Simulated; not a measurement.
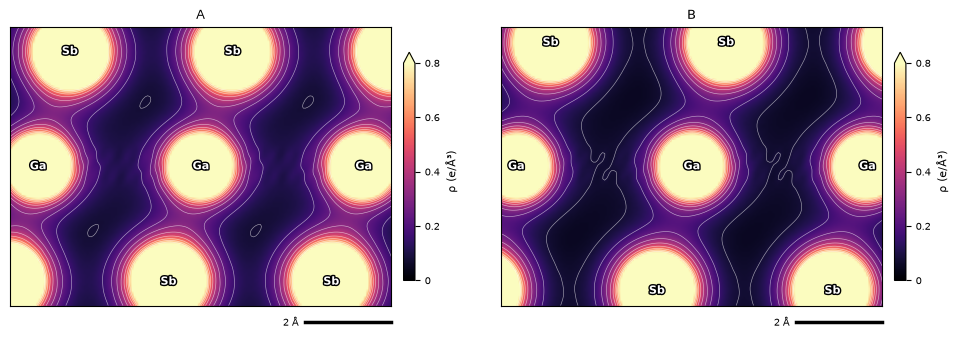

GaSb. The valence charge density (pseudo) of two cells that differ in size, on the (110) plane of each (indices in the axes of the calculation cell), at one length scale and on one colour scale: B has 23.3 Å³ an atom and A 18.6.

These are results of an electronic-structure code, DFT LDA, scalar-relativistic, plane waves, PAW, not measurements.

The density is the valence pseudo-density of a PAW calculation; it isn't the true density close to the nuclei.

The larger cell:

```xyz
2
Lattice="-1.6915 2.4821 2.7778 1.6915 -2.4821 2.7778 1.6915 2.4821 -2.7778" Properties=species:S:1:pos:R:3 pbc="T T T"
Ga    0.0000    0.0000    0.0000
Sb    0.0000    0.0000    2.7778
```

The smaller cell: a = 3.794 Å, b = 3.794 Å, c = 3.794 Å, α = 131.16°, β = 105.30°, γ = 94.47°.

Question: What does the compression do to the bonding and the properties?

Answer: From the larger cell to the smaller, one Ga–Sb contact goes from 3.00 to 2.79 Å, and the density at its midpoint from 0.22 to 0.3 e/Å³; the pressure goes from −2.7 to 18 GPa.

PAW datasets: the set soft_1.

Of two timed runs behind this (LDA single point; inputs of 2 atoms), the shorter needed 37 s of wall time and the longer 49 s, on 2 threads of Arm Neoverse N1. The hosts were shared, so the times are rough. The program was a development build.
